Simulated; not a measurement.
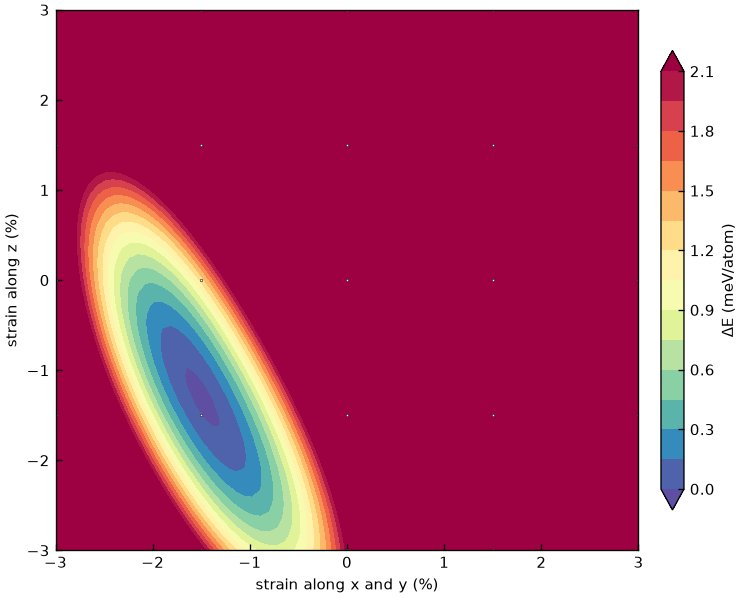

Cu (Fm-3m, No. 225; 1 atom in the cell). The cell is strained homogeneously, by one strain along x and y and another along z, with fractional coordinates fixed (x, y and z along the cube axes). The first coordinate is: strain along x and y; the second: strain along z. The grid has 5 × 5 points. All energies are given in meV/atom relative to the lowest grid point. The reference cell is the one listed in the database, not relaxed at this level. Level of theory: DFT PBEsol, scalar-relativistic, plane waves, PAW. Settings: cutoff 420 eV, k-mesh 22×22×22, gaussian smearing 0.15 eV, no spin polarisation.

In the figure: filled contours, dots at the grid points, one colour for all values above the top of the scale. Between grid points the surface is interpolated.

**Estimate the clamped-ion elastic constants that this map fixes.**

With the cell volume of 11.8 Å³, the curvatures of the interpolated surface at its minimum give C₁₁ + C₂₂ + 2C₁₂ ≈ 710 GPa, C₃₃ ≈ 210 GPa and C₁₃ + C₂₃ ≈ 290 GPa (clamped ions, Cartesian axes of the cell). A stretch of 1 % along z with free sides (kept equal in x and y) would change the in-plane lengths by about −0.41 %.
